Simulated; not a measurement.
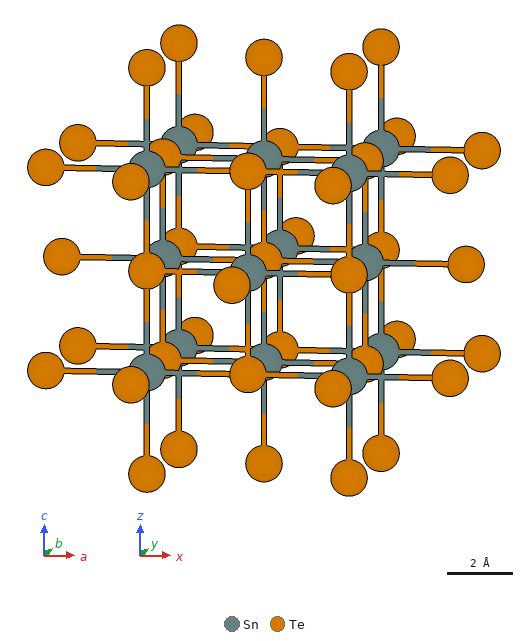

Solid SnTe (Fm-3m): the ratio of the cell's length along z to its lengths across, counted as 1 for the reference, is changed at fixed volume (a tetragonal or Bain path), with the atoms kept at their fractional coordinates. x, y and z are the Cartesian axes of the input. The picture shows the reference cell. A ball-and-stick model of the conventional cell (4 times the calculation's cell), seen along the b axis, with a slight tilt. Lengths and directions refer to the drawn axes.

All numbers below come from DFT PBE, scalar-relativistic, plane waves, PAW. Settings: plane-wave cutoff 420 eV; k-point mesh 10 × 10 × 10; occupations gaussian; smearing width 0.03 eV; no spin polarisation. Energies (free energies at the smearing named) are counted from the cell as listed in its source, which wasn't relaxed.

```
Sn Te
1.0
     0.00000    3.15650    3.15650
     3.15650    0.00000    3.15650
     3.15650    3.15650    0.00000
Sn Te
1 1
Direct
  0.00000 0.00000 0.00000
  0.50000 0.50000 0.50000
```

What energies does the calculation give (the relative ratio: 0.650, 0.707, 0.780, 0.850, 0.920, 0.960, 1.000, 1.050, 1.100, 1.200, 1.300, 1.414, 1.500)?

Answer.
```
axial ratio over its reference value  E − E(ref) (meV/atom)
                               0.650                   1915
                               0.707                   1158
                               0.780                    586
                               0.850                    261
                               0.920                     67
                               0.960                     15
                               1.000                      0
                               1.050                     19
                               1.100                     70
                               1.200                    224
                               1.300                    408
                               1.414                    633
                               1.500                    818
```

Of the computed points the lowest is at the relative ratio 1.00, 0 meV/atom. The end points stand at 1915 meV/atom (0.65) and 818 meV/atom (1.50). The unrelaxed reference is under a pressure of 2.0 GPa. The distortion takes the space group from Fm-3m to I4/mmm. At the relative ratio 1.50 the cell of the drawing goes a 6.313 → 5.515 Å, b 6.313 → 5.515 Å, c 6.313 → 8.272 Å.

As a plot:

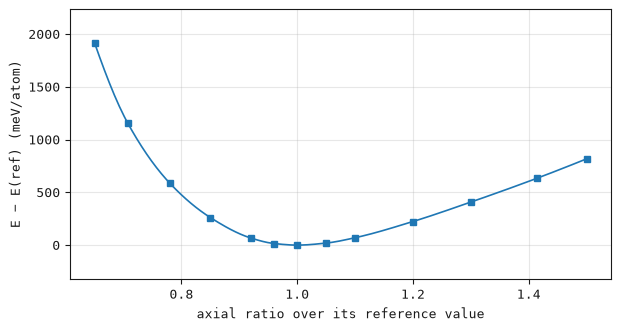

Run times: 13 of the runs behind this (PBE single point; inputs of 2 atoms) needed 4.6 to 13 s of wall time each (median 5.7 s), on one thread of Arm Neoverse V1 or virtual AMD Turin (Zen 5). Launch command: `dft run input.yaml --threads 1 --pin off --max-ram 2560MiB --backend cpu --events-out ev --progress --plain --runs-dir out`. The hosts were shared, so the times are rough. The program was a development build.
